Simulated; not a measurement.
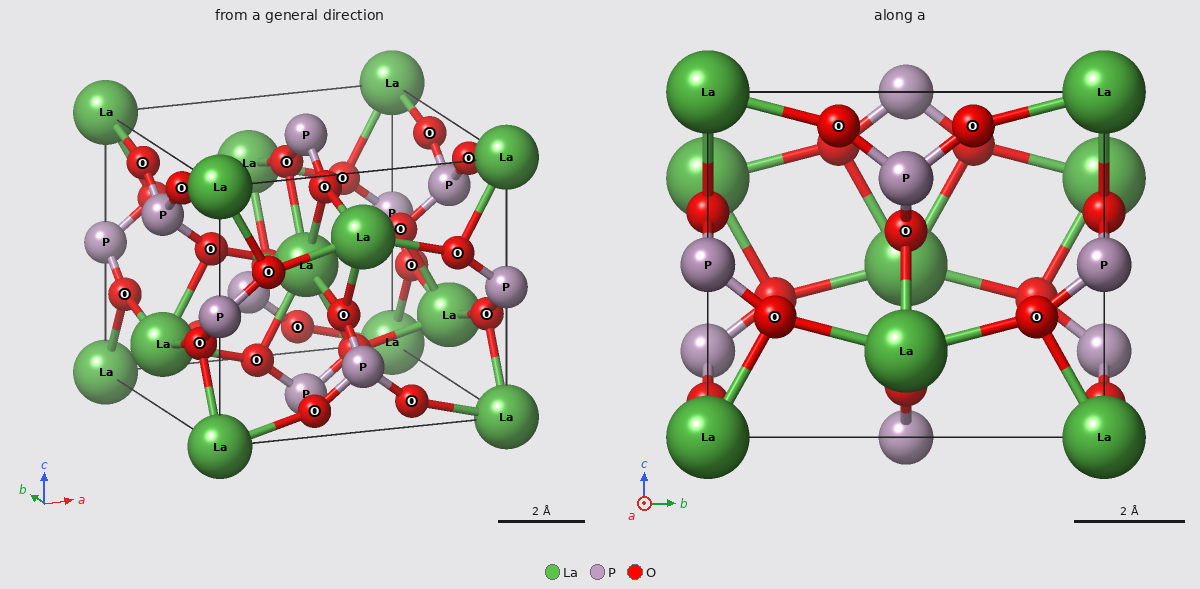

The figure gives a ball-and-stick picture of the atoms, viewed from a general direction and along the a axis. The conventional unit cell is drawn as a box.

Cell dimensions are a = 7.211 Å, b = 7.211 Å, c = 6.285 Å, α = 90.00°, β = 90.00°, γ = 90.00°.

The bonds drawn are La–O up to 3.10 Å, O–P up to 2.01 Å (cut-off distances).

The composition is LaPO4.

What kind of lattice is this?

Body-centred tetragonal.

What does the coordination shell of La look like?

Eight O at about 2.5 Å.

What is the topology of the bonding, in broad terms?

The bonds build a three-dimensional framework.

The structure was taken from a structure listed in the Materials Project. What is shown is the relaxed result from the program, DFT, PBEsol, plane waves, PAW.

Time and hardware: the PBEsol relaxation behind this (12 atoms in its input) needed 18 s on one NVIDIA H100 GPU, with 2 threads of AMD EPYC 7R13 (Zen 3). The host was shared with other jobs. The program was a development build.
